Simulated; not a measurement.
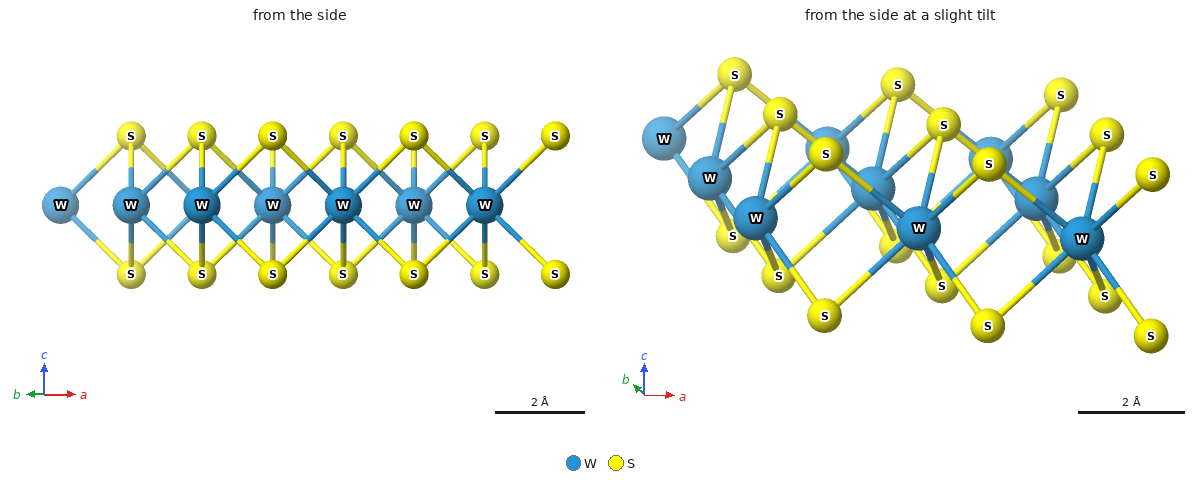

A ball-and-stick picture of a periodic sheet, seen from the side and from the side at a slight tilt. The surface normal points up in side views; the vacuum is left out. 3×3 cells are drawn in the plane, with atoms at the edges repeated.

The cell holds 1 W, 2 S.

Question: Give the termination of both faces.

Answer: The top face ends in S, the bottom face in S. The two faces are alike.

Question: What is the thickness of the slab?

Answer: About 3.1 Å from the lowest to the highest atom.

Question: How are the atomic planes stacked?

Answer: Three planes: S / W / S.

Question: Give the coordination of the atoms.

Answer: Each W atom is coordinated by six S in a trigonal prismatic arrangement at about 2.4 to 2.5 Å. Each S atom is coordinated by three W in a trigonal pyramidal arrangement at about 2.4 to 2.5 Å. Some metal-metal contacts may not be counted. The contacts within bonding distance build WS2 layers parallel to the surface.

The structure was taken from a structure listed in the Materials Project. The cell was then strained or its atoms displaced on purpose. It went into a calculation with the program.

At this level of theory the run's own cell isn't at rest (forces up to 0.7 eV/Å), so its distances can differ from those at equilibrium, the more so the softer the solid.

The LDA single point behind this (3 atoms in its input) took 18 s (wall time) on one thread of Intel Xeon at 2.7 GHz, with a peak memory of 0.48 GiB. Command: `dft run input.yaml --threads 1 --pin off --max-ram 2560MiB --backend cpu --events-out ev --progress --plain --runs-dir out`. The host was shared, and the program was a development build.
